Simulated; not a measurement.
Run report: TiO2, geometry relaxation

TiO2 (P4₂/mnm, 6 atoms in the cell), computed with DFT r2SCAN, scalar-relativistic, plane waves, PAW, no spin polarisation.

The structure derives from a Materials Project entry. It belongs to a series of runs on one base structure; here: relaxed at 10 GPa.

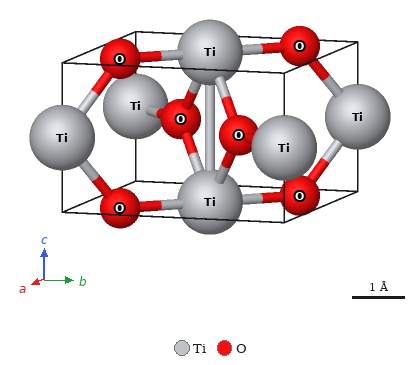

*The starting structure (ball-and-stick view of the cell of the calculation, seen slightly off an axis).*

Near neighbours in the crystal (not all of them lie inside the picture): Ti has 6 O at 1.93 to 1.95 Å and 2 Ti at 2.92 Å; O has 3 Ti at 1.93 to 1.95 Å.

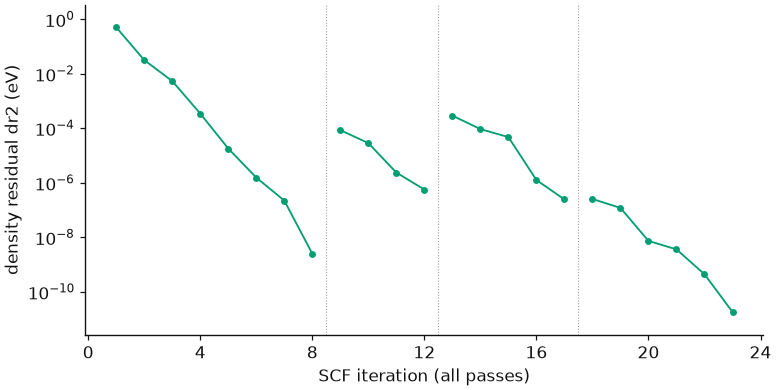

*Convergence of the self-consistent field: density residual dr2 against the SCF iteration. The dotted lines part the SCF passes of the relaxation: geometry steps, rejected trials and re-solves on a re-selected basis.*

The passes take 8, 4, 5 and 6 iterations.

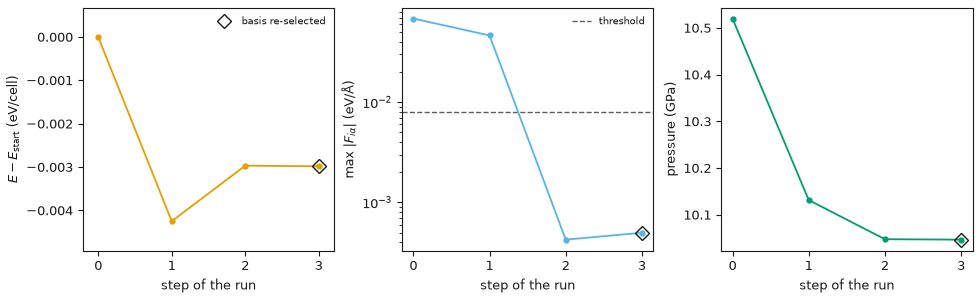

*Progress of the relaxation, step by step (the first geometry is step 0 here and step 1 in the log).*

No atom moves by more than 0.005 Å relative to the cell. Among the contacts that change: Ti1–Ti1 2.923 → 2.931 Å, Ti1–O4 1.947 → 1.941 Å, Ti1–O3 1.927 → 1.931 Å. The space group stays P4_2/mnm (No. 136). After 2 geometry steps the energy has fallen by 3.0 meV per cell of the calculation. The largest force component goes from 0.068 to 0.0005 eV/Å. Pressure: 10.52 GPa at the start and 10.05 GPa at the end. A last SCF at the same geometry on a re-selected plane-wave basis shifts the energy by next to nothing (0.0 meV per cell of the calculation). (Atoms are counted from 1 in the order of the input.)

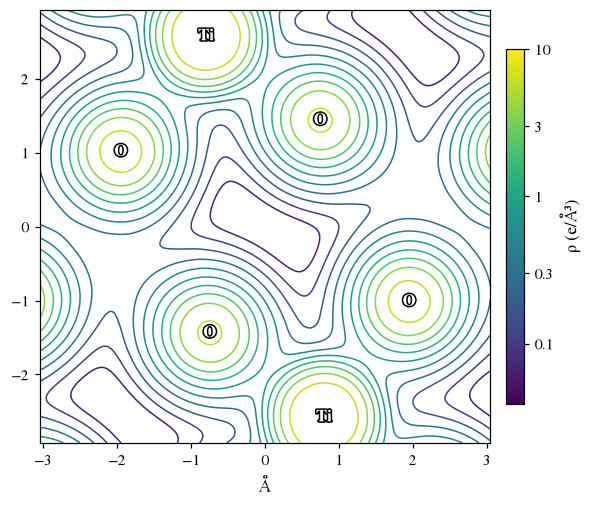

*Valence electron density on the (111) plane of the conventional cell.*

Ti–O (1.93 Å): ρ at the midpoint is about 0.76 e/Å³. Away from the nuclei the density in this plane falls to 0.04 e/Å³ at its lowest. The plotted fields are those of the smooth pseudo-waves, so they aren't physical inside the PAW spheres.

The input and output of the run follow.

The input
```yaml
crystal:
  lattice:
    - [4.5292114128, 0.0, 0.0]
    - [0.0, 4.5292114128, 0.0]
    - [0.0, 0.0, 2.9231676383]
  atoms:
    - { symbol: Ti, position: [0.5, 0.5, 0.0] }
    - { symbol: Ti, position: [0.0, 0.0, 0.5] }
    - { symbol: O, position: [0.6960592986, 0.6960592986, 0.5] }
    - { symbol: O, position: [0.8039407014, 0.1960592986, 0.0] }
    - { symbol: O, position: [0.1960592986, 0.8039407014, 0.0] }
    - { symbol: O, position: [0.3039407014, 0.3039407014, 0.5] }
basis:
  ecutwfc: 500
kpoints:
  mp_grid: { grid: [6, 6, 10] }
hamiltonian:
  xc: r2scan
scf:
  occupations: { method: gaussian, width: 0.02 }
output:
  forces: true
  stress: true
  eigenvalues: true
  write_density: true
  write_potential: true
  elf: true
  volumetric_format: npy
relax:
  adjacent_minimum: "off"
  f_tol: 0.008
  max_steps: 50
  cell: { stress_tol: 0.08, p_target: 10.0 }
```

Run as:
```bash
dft run input.yaml --threads 1 --pin off --max-ram 2560MiB --backend cpu --events-out ev --progress --plain --runs-dir out
```

The program's output
```
Engine: dft, aarch64-unknown-linux-gnu
Pseudopotentials: kind: paw
Pseudopotential: Ti, paw, valence charge 12, recommended cutoff 500 eV (meta_gga), Ti.paw
Pseudopotential: O, paw, valence charge 6, recommended cutoff 500 eV (meta_gga), O.paw
Functional definition: r2SCAN
  parameter k0 = 0.174
  parameter k1 = 0.065
  parameter a1 = 4.9479
  exchange = r2scan_x(k0 = k0, k1 = k1, a1 = a1)
  correlation = r2scan_c
Crystal: 6 atoms, lattice volume = 59.965 Å³
Basis set: ecut = 500 eV, 1551 PW (Γ), exchange–correlation on 144×144×96 points (64 copies of the dense FFT grid, shifted against one another)
Bands: 30, of which v1, the nominal top of the filled ones, is band 24 counted from 1 (23 counted from 0)
Symmetry: 16 space group operations
Space group: P42/mnm (ITA 136), of the structure as read, at distance tolerance 3.9e-5 Å
k-points: 60 of 360
Non-local potential: Ti, projectors of the file, l = 0: 3, l = 1: 2, l = 2: 3, l = 3: 1
Non-local potential: O, projectors of the file, l = 0: 2, l = 1: 2, l = 2: 1
PAW form: soft (Blöchl's): semilocal exchange-correlation on the pseudo side does not see the compensation charge
PAW frozen core: Ti, regenerated for the run's functional (the file was generated under x = pbe(κ = 0.804, μ = 0.2195149727645171), c = pbe(β = 0.06672455060314922))
PAW frozen core: O, regenerated for the run's functional (the file was generated under x = pbe(κ = 0.804, μ = 0.2195149727645171), c = pbe(β = 0.06672455060314922))
PAW one-centre angular grid: Ti, 590 points (default); XC on 160 Gauss nodes
PAW one-centre angular grid: O, 302 points (default); XC on 160 Gauss nodes
Initial density: superposition of atomic densities (neutral atoms: chi_scale 0, normalization atom), corrected by the library's trained network
Initial wavefunctions: pseudopotential atomic-orbital guess
Functional: x = r2scan, c = r2scan; τ floored in thin density (d = 2e-4 eV/Å³)
SCF iter   1: F=—  HF=-7292.467884 eV  |F-HF|=—  |Δ(HF+E_count)|=         —  Δρ=2.71e-2  dr2=5.01e-1  dr2_τ=4.13e-1  ethr=1.77e-3  ⟨swp⟩=6.0  Hψ=7449  notcnv=0
preconditioner: auto → Resta (q_TF=auto, 2.629 Å⁻¹)  ε∞=7.3  [insulator: Δε(μ)=2.802 eV  Ē_g=10.818 eV  σ=0.020 eV  W_gap=1.00  n_scr=18 (ndim 8)  ℏωp=27.1 eV  f_vac=0.012  D(μ)=0.00/eV (n_scr^D=0)  ε∞_Penn≈7.3]
SCF iter   2: F=—  HF=-7292.505244 eV  |F-HF|=—  |Δ(HF+E_count)|=   3.74e-2  Δρ=1.11e-2  dr2=3.14e-2  dr2_τ=2.39e-2  ethr=1.04e-3  ⟨swp⟩=3.0  Hψ=3964  notcnv=0  defer=91
SCF iter   3: F=—  HF=-7292.502002 eV  |F-HF|=—  |Δ(HF+E_count)|=   3.24e-3  Δρ=4.00e-3  dr2=5.33e-3  dr2_τ=5.16e-4  ethr=6.54e-5  ⟨swp⟩=2.0  Hψ=2938  notcnv=0  defer=91
SCF iter   4: F=—  HF=-7292.501962 eV  |F-HF|=—  |Δ(HF+E_count)|=   3.98e-5  Δρ=1.11e-3  dr2=3.42e-4  dr2_τ=9.10e-5  ethr=1.11e-5  ⟨swp⟩=2.0  Hψ=2688  notcnv=0  defer=91
SCF iter   5: F=—  HF=-7292.502025 eV  |F-HF|=—  |Δ(HF+E_count)|=   6.24e-5  Δρ=1.68e-4  dr2=1.78e-5  dr2_τ=1.21e-6  ethr=7.12e-7  ⟨swp⟩=2.2  Hψ=2840  notcnv=0  defer=91
SCF iter   6: F=—  HF=-7292.502030 eV  |F-HF|=—  |Δ(HF+E_count)|=   5.45e-6  Δρ=4.40e-5  dr2=1.53e-6  dr2_τ=8.03e-8  ethr=3.71e-8  ⟨swp⟩=2.0  Hψ=3145  notcnv=0  defer=91
SCF iter   7: F=—  HF=-7292.502030 eV  |F-HF|=—  |Δ(HF+E_count)|=   3.08e-8  Δρ=1.79e-5  dr2=2.19e-7  dr2_τ=1.16e-8  ethr=3.18e-9  ⟨swp⟩=2.1  Hψ=2530  notcnv=0  defer=91
SCF iter   8: F=-7292.502030 eV  HF=-7292.502030 eV  |F-HF|=9.13e-10  |Δ(HF+E_count)|=   1.73e-8  Δρ=1.95e-6  dr2=2.46e-9  dr2_τ=6.31e-11  ethr=2.08e-10  ⟨swp⟩=12.4  Hψ=11027  notcnv=0
SCF 1 converged in 8 iterations: F = -7292.502030 eV  dr2 = 2.46e-9
  greatest PAW one-centre occupation: 1.000 electrons in one spin orbital (limit 2), on the Ti atom at site 0 (counted from 0), in its partial waves of l = 1
relax step   1: F+E_penalty+E_count = -7292.50202997 eV  Δ(F+E_penalty+E_count) = +0.000e0 eV  max|allowed force component| = 6.843e-2 eV/Å  Δτ_max = 0.0000 Å  P = +10.520 GPa  Ω = 59.965 Å³  (8 SCF iters, dr2 threshold 1.00e-7 eV, accepted)
Crystal: 6 atoms, lattice volume = 60.021 Å³
Initial density: handed on by an earlier stage of this run
Initial wavefunctions: those handed on with the density
iter 1 solved again at ethr=1.75e-7 eV; its pass at ethr=3.10e-3 eV (dr2=8.40e-5 eV) is discarded
SCF iter   1: F=—  HF=-7292.506234 eV  |F-HF|=—  |Δ(HF+E_count)|=         —  Δρ=3.71e-4  dr2=8.44e-5  dr2_τ=3.24e-4  ethr=1.75e-7  ⟨swp⟩=2.0  Hψ=9624  notcnv=0
preconditioner: auto → Resta (q_TF=auto, 2.629 Å⁻¹)  ε∞=7.9  [insulator: Δε(μ)=2.288 eV  Ē_g=10.358 eV  σ=0.020 eV  W_gap=1.00  n_scr=18 (ndim 8)  ℏωp=27.1 eV  f_vac=0.012  D(μ)=0.00/eV (n_scr^D=0)  ε∞_Penn≈7.9]
SCF iter   2: F=—  HF=-7292.506288 eV  |F-HF|=—  |Δ(HF+E_count)|=   5.38e-5  Δρ=2.10e-4  dr2=2.83e-5  dr2_τ=6.67e-7  ethr=1.75e-7  ⟨swp⟩=3.0  Hψ=3423  notcnv=0
SCF iter   3: F=—  HF=-7292.506278 eV  |F-HF|=—  |Δ(HF+E_count)|=   9.40e-6  Δρ=7.04e-5  dr2=2.34e-6  dr2_τ=2.28e-7  ethr=5.89e-8  ⟨swp⟩=2.0  Hψ=2760  notcnv=0
SCF iter   4: F=-7292.506278 eV  HF=-7292.506278 eV  |F-HF|=1.07e-7  |Δ(HF+E_count)|=   3.25e-8  Δρ=3.62e-5  dr2=5.57e-7  dr2_τ=7.04e-8  ethr=1.25e-9  ⟨swp⟩=9.9  Hψ=12459  notcnv=0
SCF 2 converged in 4 iterations: F = -7292.506278 eV  dr2 = 5.57e-7
  greatest PAW one-centre occupation: 1.000 electrons in one spin orbital (limit 2), on the Ti atom at site 1 (counted from 0), in its partial waves of l = 1
relax step   2: F+E_penalty+E_count = -7292.50627827 eV  Δ(F+E_penalty+E_count) = -4.248e-3 eV  max|allowed force component| = 4.642e-2 eV/Å  Δτ_max = 0.0009 Å  P = +10.132 GPa  Ω = 60.021 Å³  energy of the carried Pulay correction = -4.084e-5 eV  (4 SCF iters, dr2 threshold 6.00e-7 eV, accepted)
Crystal: 6 atoms, lattice volume = 59.992 Å³
iter 1 solved again at ethr=5.44e-7 eV; its pass at ethr=3.10e-3 eV (dr2=2.61e-4 eV) is discarded
SCF iter   1: F=—  HF=-7292.504965 eV  |F-HF|=—  |Δ(HF+E_count)|=         —  Δρ=6.77e-4  dr2=2.88e-4  dr2_τ=1.59e-3  ethr=5.44e-7  ⟨swp⟩=2.0  Hψ=9765  notcnv=0
preconditioner: auto → Resta (q_TF=auto, 2.629 Å⁻¹)  ε∞=7.9  [insulator: Δε(μ)=2.275 eV  Ē_g=10.356 eV  σ=0.020 eV  W_gap=1.00  n_scr=18 (ndim 8)  ℏωp=27.1 eV  f_vac=0.010  D(μ)=0.00/eV (n_scr^D=0)  ε∞_Penn≈7.9]
SCF iter   2: F=—  HF=-7292.505025 eV  |F-HF|=—  |Δ(HF+E_count)|=   6.03e-5  Δρ=3.90e-4  dr2=9.23e-5  dr2_τ=4.04e-6  ethr=5.44e-7  ⟨swp⟩=3.0  Hψ=3518  notcnv=0
SCF iter   3: F=—  HF=-7292.505004 eV  |F-HF|=—  |Δ(HF+E_count)|=   2.11e-5  Δρ=2.90e-4  dr2=4.69e-5  dr2_τ=6.57e-6  ethr=1.92e-7  ⟨swp⟩=2.0  Hψ=2760  notcnv=0
SCF iter   4: F=—  HF=-7292.504997 eV  |F-HF|=—  |Δ(HF+E_count)|=   7.65e-6  Δρ=7.06e-5  dr2=1.25e-6  dr2_τ=1.31e-7  ethr=9.77e-8  ⟨swp⟩=2.2  Hψ=2517  notcnv=0
SCF iter   5: F=-7292.504997 eV  HF=-7292.504997 eV  |F-HF|=6.84e-8  |Δ(HF+E_count)|=   7.08e-7  Δρ=2.43e-5  dr2=2.41e-7  dr2_τ=1.69e-8  ethr=1.25e-9  ⟨swp⟩=9.5  Hψ=11988  notcnv=0
SCF 3 converged in 5 iterations: F = -7292.504997 eV  dr2 = 2.41e-7
relax step   3: F+E_penalty+E_count = -7292.50499745 eV  Δ(F+E_penalty+E_count) = +1.281e-3 eV  max|allowed force component| = 4.245e-4 eV/Å  Δτ_max = 0.0026 Å  P = +10.048 GPa  Ω = 59.992 Å³  energy of the carried Pulay correction = -1.961e-5 eV  (5 SCF iters, dr2 threshold 6.00e-7 eV, accepted)
Initial wavefunctions: pseudopotential atomic-orbital guess (no wavefunctions were taken with the density)
iter 1 solved again at ethr=1.05e-8 eV; its pass at ethr=3.10e-3 eV (dr2=5.03e-6 eV) is discarded
SCF iter   1: F=—  HF=-7292.505012 eV  |F-HF|=—  |Δ(HF+E_count)|=         —  Δρ=2.73e-5  dr2=2.51e-7  dr2_τ=4.42e-8  ethr=1.05e-8  ⟨swp⟩=3.2  Hψ=12193  notcnv=0
preconditioner: auto → Resta (q_TF=auto, 2.629 Å⁻¹)  ε∞=7.9  [insulator: Δε(μ)=2.271 eV  Ē_g=10.353 eV  σ=0.020 eV  W_gap=1.00  n_scr=18 (ndim 8)  ℏωp=27.1 eV  f_vac=0.010  D(μ)=0.00/eV (n_scr^D=0)  ε∞_Penn≈7.9]
SCF iter   2: F=—  HF=-7292.505011 eV  |F-HF|=—  |Δ(HF+E_count)|=   9.72e-7  Δρ=1.67e-5  dr2=1.18e-7  dr2_τ=1.03e-8  ethr=5.22e-10  ⟨swp⟩=1.1  Hψ=1809  notcnv=0
SCF iter   3: F=—  HF=-7292.505011 eV  |F-HF|=—  |Δ(HF+E_count)|=   3.79e-8  Δρ=3.40e-6  dr2=7.28e-9  dr2_τ=5.96e-10  ethr=2.47e-10  ⟨swp⟩=2.6  Hψ=2864  notcnv=0
SCF iter   4: F=—  HF=-7292.505011 eV  |F-HF|=—  |Δ(HF+E_count)|=  6.73e-11  Δρ=2.62e-6  dr2=3.56e-9  dr2_τ=4.51e-10  ethr=1.52e-11  ⟨swp⟩=2.0  Hψ=2691  notcnv=0
SCF iter   5: F=—  HF=-7292.505011 eV  |F-HF|=—  |Δ(HF+E_count)|=  3.91e-10  Δρ=9.12e-7  dr2=4.35e-10  dr2_τ=1.65e-11  ethr=7.41e-12  ⟨swp⟩=2.2  Hψ=2361  notcnv=0
SCF iter   6: F=-7292.505011 eV  HF=-7292.505011 eV  |F-HF|=9.09e-13  |Δ(HF+E_count)|=  1.91e-11  Δρ=1.86e-7  dr2=1.79e-11  dr2_τ=1.49e-12  ethr=1.00e-12  ⟨swp⟩=6.1  Hψ=7844  notcnv=0
SCF 4 converged in 6 iterations: F = -7292.505011 eV  dr2 = 1.79e-11
relax step   4: F+E_penalty+E_count = -7292.50501109 eV  Δ(F+E_penalty+E_count) = -1.364e-5 eV  max|allowed force component| = 4.980e-4 eV/Å  Δτ_max = 0.0000 Å  P = +10.047 GPa  Ω = 59.992 Å³  stress off target by 5.46e-2 GPa  SCF on the basis re-selected at this cell (its energy is not comparable with the rows above)  (6 SCF iters)
basis re-selected at this cell: Δ(F+E_penalty+E_count) = -1.364e-5 eV, ΔP = -0.001 GPa vs the last step (what re-selecting the basis moved, of the pressure what is left beyond the Pulay correction that the steps carried, after the strain that the cell walked since its last selection, with what the two solves' SCF thresholds leave and, on support functions, any second-order correction that the steps lacked; it is no measure of the basis error at this ecutwfc). This SCF's stress stands 5.46e-2 GPa from its target on what of the cell is left free (relax.cell.stress_tol is 8.00e-2 GPa) and its largest allowed force component is 4.98e-4 eV/Å (relax.f_tol is 8.00e-3 eV/Å): within both
SCF converged after 6 iterations
Free energy (F): -7292.505011 eV
Harris-Foulkes:  -7292.505011 eV  (|F-HF|=9.09e-13)
Internal energy: -7292.505011 eV  (E = F + TS)
E sigma→0 (E₀):  -7292.505011 eV
Fermi energy:    10.580352 eV
--- Per-component energies (eV) ---
  E_band       = -413.145763
  E_kinetic    = 1257.285198
  E_local      = -3005.908781  (includes V_loc(G=0)·N_el)
  E_nonlocal   = 192.189634
  E_hartree    = 1146.085711
  E_xc         = -484.376103
  E_vxc        = -695.207341  (∫ρ·V_xc dr)
  E_paw        = -2748.360022  (= ΣΔE_a)
  E_vpaw       = -499.227581  (= ΣTr[D̂ρ^β])
  E_aug_tail   = 0.004496  (compensation charges beyond the density's cutoff)
  E_vtau       = 45.547106  (kinetic-family band-sum trace: ∫τ·v_τ [+ j·A + Jᵃ·Aᵃ] dr)
  E_ewald      = -3648.790466
  E_core_change = -0.634678  (= ΣΔE_core)
  E_smearing   = -0.000000  (= −TS)
  E_closure    = 0.000000  (closes the sum)
  Σ components = -7292.505011   (vs F -7292.505011, Δ=0.00e0)
--- Forces (eV/Å), atoms counted from 1 ---
  atom   1  Ti    -0.00000000    -0.00000000    -0.00000000
  atom   2  Ti    -0.00000000    -0.00000000     0.00000000
  atom   3  O     -0.00049804    -0.00049804     0.00000000
  atom   4  O      0.00049804    -0.00049804     0.00000000
  atom   5  O     -0.00049804     0.00049804    -0.00000000
  atom   6  O      0.00049804     0.00049804    -0.00000000
  max |Σ_I F_I| component: 4.34e-19 eV/Å
--- Stress (GPa, compression-positive) ---
       10.054563       0.000000       0.000000
        0.000000      10.054563       0.000000
        0.000000       0.000000      10.031293
  P = ⅓ Tr σ = 10.0468 GPa (100.468 kbar)
--- Band table (eV; the first three rows and the last of 60) ---
  k-point 0: bands = ["-49.6135", "-49.5915", "-24.9134", "-24.9134", "-24.7045", "-24.7045", "-24.6531", "-24.6091", "-10.0214", "-8.8088", "-7.9503", "-7.9503", "3.3723", "3.7047", "4.1268", "5.3265", "5.3265", "6.7335", "6.7335", "7.2673", "8.6569", "8.9362", "8.9362", "9.4448", "11.7159", "12.0445", "12.2564", "12.3853", "12.3853", "14.4863"]
  k-point 1: bands = ["-49.6086", "-49.5876", "-24.8998", "-24.8998", "-24.7028", "-24.7023", "-24.7023", "-24.6619", "-9.9080", "-8.7425", "-8.0080", "-8.0080", "3.5239", "3.8198", "4.2483", "5.2081", "5.2081", "6.9541", "6.9541", "6.9572", "8.2285", "8.7305", "8.7305", "9.3770", "11.9811", "12.1436", "12.1975", "12.5174", "12.5174", "14.5316"]
  k-point 2: bands = ["-49.5956", "-49.5777", "-24.8631", "-24.8631", "-24.8307", "-24.7977", "-24.6974", "-24.6974", "-9.5993", "-8.5787", "-8.1582", "-8.1582", "3.9344", "4.1229", "4.6068", "5.0673", "5.0673", "6.2586", "7.3274", "7.3641", "7.3641", "8.2010", "8.2010", "9.1108", "12.1162", "12.3391", "12.4925", "12.8466", "12.8466", "14.2824"]
  k-point 59: bands = ["-49.5562", "-49.5562", "-25.1451", "-25.1451", "-24.7492", "-24.7492", "-24.7061", "-24.7061", "-8.6488", "-8.6488", "-8.3344", "-8.3344", "4.3811", "4.3811", "4.6174", "4.6174", "5.6490", "5.6490", "6.5569", "6.5569", "8.0057", "8.0057", "8.7361", "8.7361", "12.5111", "12.5111", "13.1357", "13.1357", "13.1669", "13.1669"]
--- Relaxed structure (3 steps of the walk, 3 accepted, 1 SCFs on fresh bases) ---
  F+E_penalty+E_count = -7292.50501109 eV   max|allowed force component| = 4.980e-4 eV/Å   (the final SCF, on the basis selected at the relaxed cell)
  cell:  # Å, volume = 59.9921 Å³
    - [4.524350440032385, 2.785737062729856e-35, 0.0]
    - [2.785737062729856e-35, 4.524350440032385, 0.0]
    - [0.0, 0.0, 2.9307679396729203]
  atoms:
    - { symbol: Ti, position: [0.49999999999999994, 0.49999999999999994, 0.0] }
    - { symbol: Ti, position: [-2.79276549332999e-20, -1.9948324952357067e-20, 0.5] }
    - { symbol: O, position: [0.6966145809417602, 0.6966145809417602, 0.5] }
    - { symbol: O, position: [0.8033854190582397, 0.1966145809417602, 0.0] }
    - { symbol: O, position: [0.1966145809417602, 0.8033854190582397, 0.0] }
    - { symbol: O, position: [0.30338541905823974, 0.30338541905823974, 0.5] }
```

Trajectory as extended XYZ (Å, eV, eV/Å), 4 frames, from step=1 to step=4
```
6
Lattice="4.5292 0.0000 0.0000 0.0000 4.5292 0.0000 0.0000 0.0000 2.9232" Properties=species:S:1:pos:R:3:forces:R:3 step=1 energy=-7292.50203 pressure_GPa=10.52
Ti    2.2646    2.2646    0.0000    0.0000   0.0000   0.0000
Ti    0.0000    0.0000    1.4616    0.0000   0.0000   0.0000
O     3.1526    3.1526    1.4616    0.0684   0.0684   0.0000
O     3.6412    0.8880    0.0000   -0.0684   0.0684   0.0000
O     0.8880    3.6412    0.0000    0.0684  -0.0684   0.0000
O     1.3766    1.3766    1.4616   -0.0684  -0.0684   0.0000
6
Lattice="4.5284 0.0000 0.0000 0.0000 4.5284 0.0000 0.0000 0.0000 2.9269" Properties=species:S:1:pos:R:3:forces:R:3 step=2 energy=-7292.50628 pressure_GPa=10.13
Ti    2.2642    2.2642    0.0000    0.0000   0.0000   0.0000
Ti    0.0000    0.0000    1.4635    0.0000   0.0000   0.0000
O     3.1527    3.1527    1.4635    0.0464   0.0464   0.0000
O     3.6399    0.8885    0.0000   -0.0464   0.0464   0.0000
O     0.8885    3.6399    0.0000    0.0464  -0.0464   0.0000
O     1.3757    1.3757    1.4635   -0.0464  -0.0464   0.0000
6
Lattice="4.5244 0.0000 0.0000 0.0000 4.5244 0.0000 0.0000 0.0000 2.9308" Properties=species:S:1:pos:R:3:forces:R:3 step=3 energy=-7292.50500 pressure_GPa=10.05
Ti    2.2622    2.2622    0.0000    0.0000   0.0000   0.0000
Ti    0.0000    0.0000    1.4654    0.0000   0.0000   0.0000
O     3.1517    3.1517    1.4654   -0.0004  -0.0004   0.0000
O     3.6348    0.8896    0.0000    0.0004  -0.0004   0.0000
O     0.8896    3.6348    0.0000   -0.0004   0.0004   0.0000
O     1.3726    1.3726    1.4654    0.0004   0.0004   0.0000
6
Lattice="4.5244 0.0000 0.0000 0.0000 4.5244 0.0000 0.0000 0.0000 2.9308" Properties=species:S:1:pos:R:3:forces:R:3 step=4 energy=-7292.50501 pressure_GPa=10.05
Ti    2.2622    2.2622    0.0000    0.0000   0.0000   0.0000
Ti    0.0000    0.0000    1.4654    0.0000   0.0000   0.0000
O     3.1517    3.1517    1.4654   -0.0005  -0.0005   0.0000
O     3.6348    0.8896    0.0000    0.0005  -0.0005   0.0000
O     0.8896    3.6348    0.0000   -0.0005   0.0005   0.0000
O     1.3726    1.3726    1.4654    0.0005   0.0005   0.0000
```

Results in brief

```csv
quantity,value
outcome,converged
space group (tolerance 0.01 Å),P4₂/mnm (136)
electrons treated,48
free energy,−7292.5050 eV
Fermi energy,10.580 eV
gap on the k-point mesh,2.27 eV
pressure,10.05 GPa
final volume,59.99 Å³
largest force (length of the vector) at the end,0.001 eV/Å
final cell,"a = 4.524 Å, b = 4.524 Å, c = 2.931 Å, α = 90.00°, β = 90.00°, γ = 90.00°"
hardware,"1 thread of Arm Neoverse V1, 24 GiB of memory available, shared host"
wall time,71 s
peak memory,0.55 GiB
```

Notes

The cell was relaxed to the target pressure of the input; what is minimised is then the enthalpy E + pV.
